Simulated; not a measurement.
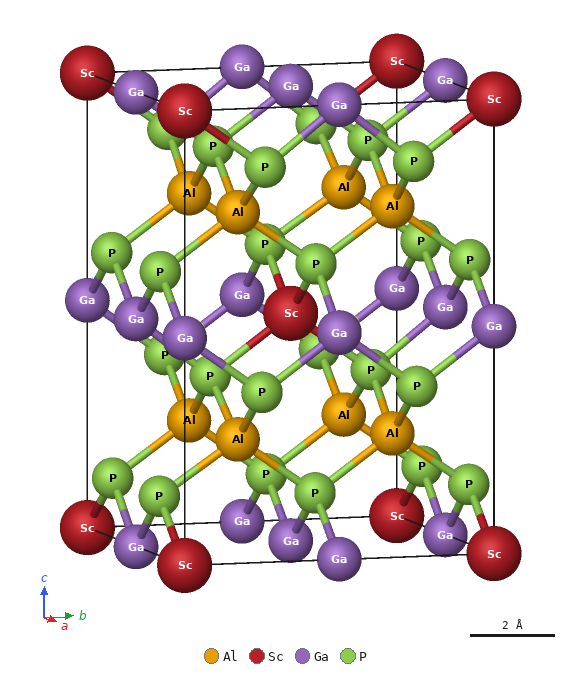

A ball-and-stick rendering, viewed slightly off an axis. The edges of the conventional unit cell are marked. Cell: a = 7.792 Å, b = 7.792 Å, c = 11.004 Å, α = 90.00°, β = 90.00°, γ = 90.00°.

Its composition is ScAl₄Ga₃P₈. Its lattice is body-centred tetragonal, its space group I-4m2 (No. 119). Atoms per cell: 32 (2 Sc, 8 Al, 6 Ga, 16 P). The neighbours of Al are four P in a tetrahedral arrangement at about 2.4 Å. Sc is coordinated by four P in a tetrahedral arrangement at about 2.5 Å. Each Ga atom is coordinated by four P in a tetrahedral arrangement at about 2.4 Å. P takes two kinds of site: 8i with two Al and two Ga in a tetrahedral arrangement (about 2.4 Å to Al, 2.4 Å to Ga); 8i with two Al, one Sc and one Ga in a tetrahedral arrangement (about 2.4 Å to Al, 2.5 Å to Sc, 2.4 Å to Ga). The bonds build a three-dimensional framework.

It goes back to a structure listed in the Materials Project, repeated into a supercell with a point defect put in. The atoms were relaxed in a fixed cell with the program, DFT PBE, scalar-relativistic, plane waves, PAW.

Run time: the PBE relaxation behind this (16 atoms in its input) took 28 s (wall time) on 4 threads of Arm Neoverse V2, with a peak memory of 0.92 GiB. Launch command: `dft run input.yaml --threads 4 --pin off --max-ram 8192MiB --backend cpu --events-out ev --progress --plain --runs-dir out`. The host was shared with other jobs. The program was a development build.
